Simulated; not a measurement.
The coordinates of a crystal:

```
CELL_PARAMETERS angstrom
3.54456 0.00000 0.00000
0.00000 3.54456 0.00000
0.00000 0.00000 3.41328
ATOMIC_POSITIONS crystal
Ti 0.00000 0.00000 0.00000
Ti 0.50000 0.50000 0.50000
```

Q: Summarise the structure in words.

A: The element is titanium. It is body-centred tetragonal, space group I4/mmm (No. 139). The cell holds two atoms.

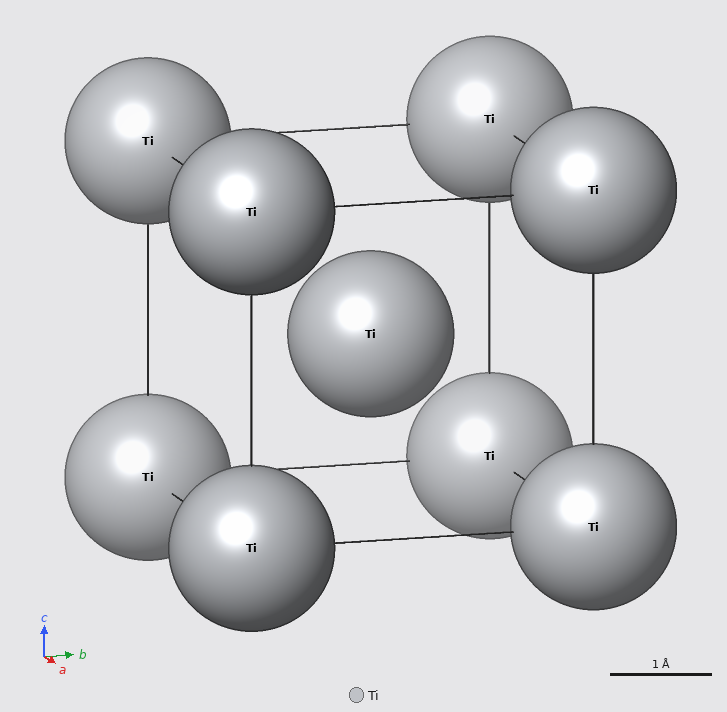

This spheres-only model is shown slightly off an axis. One conventional unit cell is framed, with atoms on its boundary repeated.

Its origin is a measured structure from the Crystallography Open Database. The cell was then strained or its atoms displaced on purpose. An electronic-structure calculation with the program was run on it.

At this level of theory the run's own cell isn't at rest (stretched, at -19 GPa), so its distances can differ from those at equilibrium, the more so the softer the solid.

Cost: the PBEsol single point behind this needed 6 s (wall time) on one thread of Intel Xeon Platinum 8488C (Sapphire Rapids), with a peak memory of 0.46 GiB. The host was shared, and the program was a development build.
